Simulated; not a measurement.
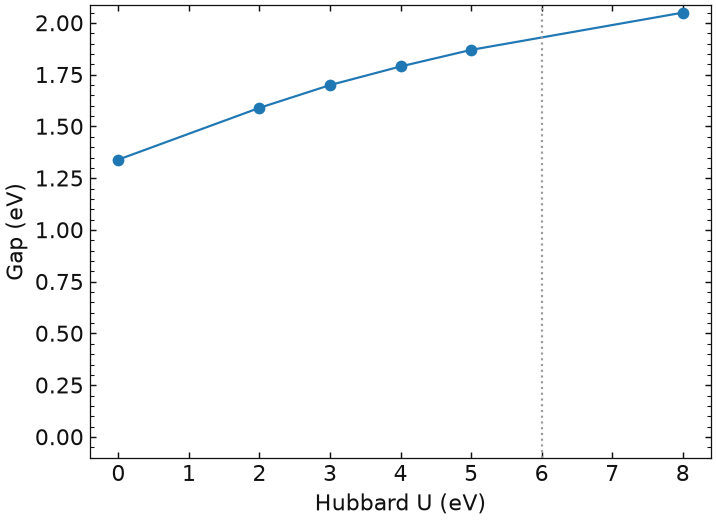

Band gap on the k mesh against U. One run is left out (dotted line).

System: zincblende AgI, space group F-43m (No. 216), 2 atoms in the primitive cell; cubic a = 6.473 Å. A Hubbard U on Ag d is varied. Level of theory: PBE, built-in PAW, no spin polarisation, no spin-orbit coupling, 7×7×7 k mesh in the self-consistent step, 420 eV cutoff, Fermi-Dirac smearing of 0.05 eV.

| U (eV) | gap (eV) |
| --- | --- |
| 0 | 1.34 |
| 2 | 1.59 |
| 3 | 1.70 |
| 4 | 1.79 |
| 5 | 1.87 |
| 8 | 2.05 |

**Estimate the gap at U = 6 eV.**

A parabola through the gapped points gives 1.94 eV; the run gives 1.93 eV.

The gap goes from 1.34 eV at U = 0 eV to 2.05 eV at U = 8 eV. For each eV of U it grows by 0.12 eV at first and by 0.06 eV at the end.

Odd divisions of the mesh miss points on the zone boundary, where band edges often lie, so the gap on the mesh can be too wide. Spin-orbit coupling is left out, which matters for I. LDA, GGA and most meta-GGA functionals understate gaps. The size of a U depends on the program's projectors, so values don't carry over to other programs.

Cost: 7 timed runs behind this (inputs of 2 atoms) took 4.1 to 4.5 s of wall time each (median 4.3 s), on 2 threads of Arm Neoverse V2. Launch command: `dft run input.yaml --threads 2 --pin off --max-ram 5632MiB --backend cpu --events-out ev --progress --plain --runs-dir out`. The hosts were shared with other jobs. The program was a development build.
